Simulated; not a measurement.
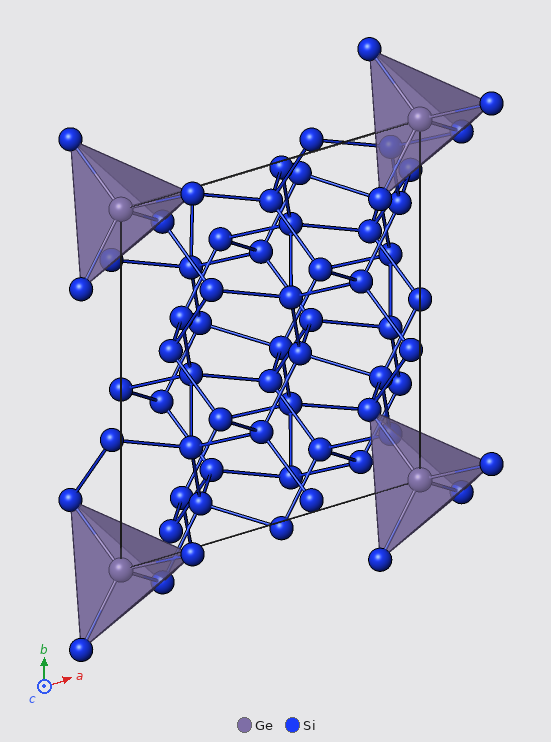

A polyhedral rendering, viewed along the c axis. Thin lines show the cell (the run's own, in a reduced setting), with boundary atoms drawn in all their periodic places. Some atoms of the next cells are drawn as well.

Cell parameters: a = 9.38 Å, b = 11.00 Å, c = 11.00 Å, α = 62.96°, β = 64.76°, γ = 64.76°.

Bonds shown: Ge–Si up to 3.00 Å, Si–Si up to 2.58 Å (cut-off distances).

The composition is Si$_{47}$Ge.

**Which atoms are bonded to Ge?**

Four Si in a distorted tetrahedral arrangement at about 2.4 Å.

**What kind of network do the bonds form?**

The bonds build a three-dimensional framework.

**What polyhedra appear, and what do they share?**

The polyhedra are GeSi4 tetrahedra; they share no atoms with one another.

The structure comes from a structure as deposited in the Crystallography Open Database, repeated into a supercell with a point defect put in. The atoms were relaxed in a fixed cell with DFT, PBE, plane-wave PAW, scalar-relativistic.

The run behind this (48 atoms in its input) took 8.2 min (wall time) on one thread of Arm Neoverse V2. Launch command: `dft run input.yaml --threads 1 --pin off --max-ram 3072MiB --backend cpu --events-out ev --progress --plain --runs-dir out`. The host was shared with other jobs. The program was a development build.
